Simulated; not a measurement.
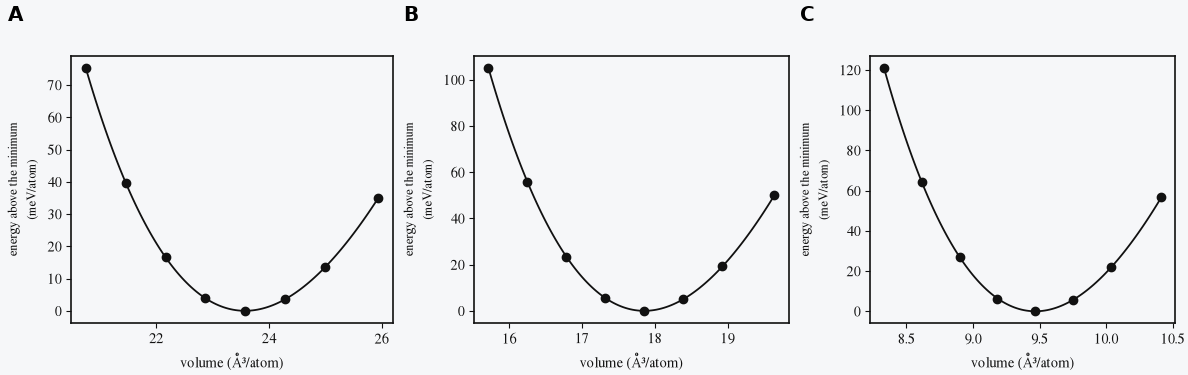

Each panel shows the energy above the minimum against volume for one of these solids: AlCr₂B₂, Cmmm (No. 65); Sc₃InN, Pm-3m (No. 221); ZnSe, P6_3mc (No. 186).

Computed with an electronic-structure code: third-order Birch-Murnaghan fit to density functional energies at scaled volumes of the given relaxed cell, shape and atoms relaxed at each volume (as far as symmetry leaves them free); energies count from the fitted minimum; plane waves with PAW datasets, Γ-centred k mesh. Level: PBE, no spin polarisation.

Match the panels to the solids.

Answer. A is ZnSe (energy above the minimum from 0.0 meV/atom to 75.2 meV/atom, V0 23.58 Å³/atom, B0 56.3 GPa); B is Sc₃InN (energy above the minimum from 0.0 meV/atom to 105.0 meV/atom, V0 17.86 Å³/atom, B0 105 GPa); C is AlCr₂B₂ (energy above the minimum from 0.0 meV/atom to 120.9 meV/atom, V0 9.469 Å³/atom, B0 227 GPa).

For AlCr₂B₂, limits of the calculation: no spin polarisation, a magnetic state may lie lower.

For Sc₃InN, limits of the calculation: no spin polarisation, a magnetic state may lie lower.

For ZnSe, limits of the calculation: odd k mesh can miss points on the zone edge.

Timing: 24 of the runs behind this (inputs of 4 to 5 atoms) needed 3.6 to 80 s of wall time each (median 32 s), on one thread of various Arm Neoverse and Intel Xeon processors. The hosts were shared, so the times are rough. The program was a development build.
